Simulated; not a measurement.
System: WS₂, space group R3m (No. 160).

Structure:
```yaml
crystal:
  lattice:
    - [1.57900, 0.91164, 6.16333]
    - [-1.57900, 0.91164, 6.16333]
    - [0.00000, -1.82327, 6.16333]
  atoms:
    - { symbol: W, position: [0.00000, 0.00000, 0.00000] }
    - { symbol: S, position: [0.58100, 0.58100, 0.58100] }
    - { symbol: S, position: [0.75030, 0.75030, 0.75030] }
```

Computed with an electronic-structure code: Born effective charges by linear response at the zone centre, in units of the proton charge, Cartesian axes of the given cell; plane-wave DFT, no spin polarisation. Level: PBEsol.

k mesh 8×8×8; occupations fixed; potentials built-in PAW; wave cutoff 420 eV; density cutoff 1680 eV; program settings xc grid level 2, xc grid task field_response.

Predict the mean Born effective charge of each atom. The cases: W; S 1; S 2.

The largest in size is that of W, −0.59 e, and the charges add up to 0.00 e. The diagonal components of each atom differ by at most 0.10 e.

| atom | mean Born effective charge (e) | Born charge xx (e) | Born charge zz (e) |
| --- | --- | --- | --- |
| W | −0.593 | −0.623 | −0.534 |
| S 1 | 0.280 | 0.312 | 0.216 |
| S 2 | 0.313 | 0.310 | 0.318 |

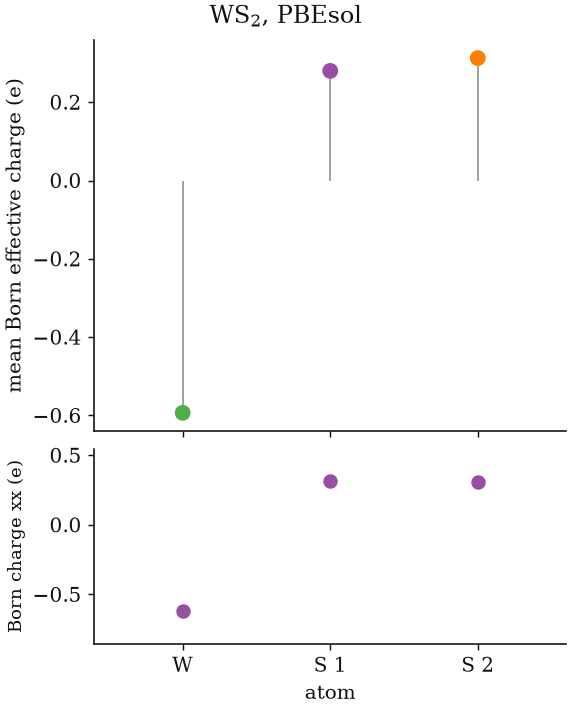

Limits of the calculation: spin-orbit coupling left out, heavy elements.

The run behind this (3 atoms in its input) took 94 s (wall time) on 2 threads of Arm Neoverse V2, with a peak memory of 1.1 GiB. Launch command: `dft run input.yaml --threads 2 --pin off --max-ram 5632MiB --backend cpu --events-out ev --progress --plain --runs-dir out`. The host was shared, so the time is rough. The program was a development build.
